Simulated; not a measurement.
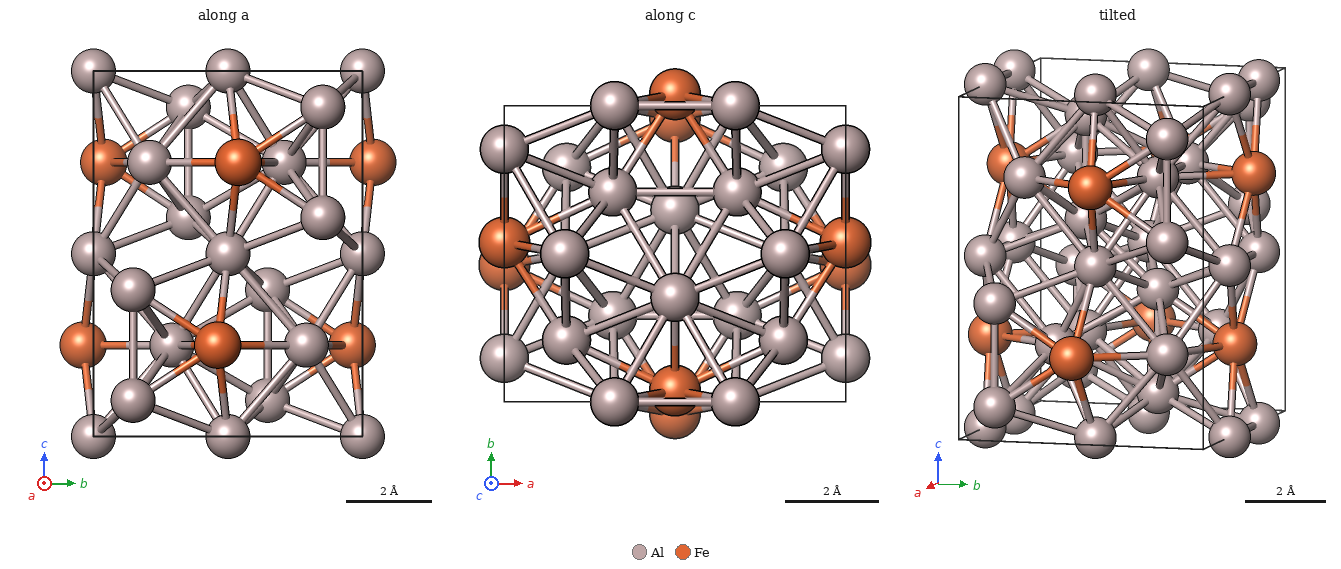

A ball-and-stick rendering, viewed along the a axis, along the c axis and slightly off an axis. The wireframe shows the conventional unit cell.

The compound is Al6Fe. Its lattice is base-centred orthorhombic, its space group Cmcm (No. 63). Content of the cell: 24 Al, 4 Fe (Z = 4). The coordination, counted out to bonding distance, is Al 11 and Fe 10.

Provenance: a structure listed in the Materials Project. Earlier steps of the study may have refined or changed the cell and positions. The program was used for an electronic-structure calculation on it.

Time and hardware: the PBE single point behind this (14 atoms in its input) took 30 s (wall time) on one thread of Arm Neoverse V2, with a peak memory of 0.58 GiB. The host was shared, so the time is rough. The program was a development build.
